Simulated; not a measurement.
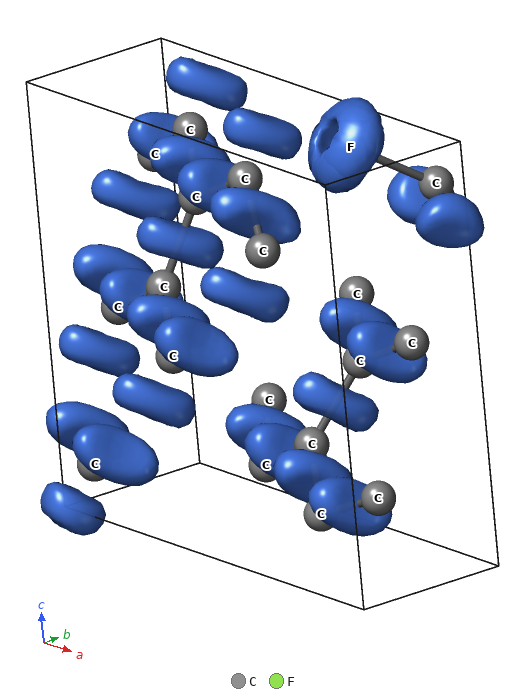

Figure. C$_{18}$F (cell with a defect). Isosurface of the ELF at 0.8 (blue), seen slightly off an axis. Only the valence region is drawn (cores and ρ < 0.01 e/Å³ removed). Sticks mark near contacts.

The program warned that a starting moment wasn't kept; spin-polarised, but the moments vanished.

Level of theory: DFT PBE+D3(BJ), scalar-relativistic, plane waves, PAW.

Core electrons are frozen (PAW), and the valence fields are smoothed inside the atomic spheres.

**Describe the localisation domains.**

At this value the surface marks out 27 regions between bonded C–C atoms and one region wrapped around F (its valence shell), counted in one cell of 19 atoms. Any copies at cell faces, edges or corners count once.

Values along some short contacts:
C–C (1.41 Å): the ELF peaks at about 0.95 between the atoms. C–F (1.48 Å): the ELF peaks at about 0.75 between the atoms.

Cost: the PBE+D3(BJ) relaxation behind this (19 atoms in its input) took 6.8 min on 4 threads of Intel Xeon Platinum 8259CL (Skylake/Cascade Lake), with a peak memory of 0.92 GiB. The host was shared with other jobs. The program was a development build.
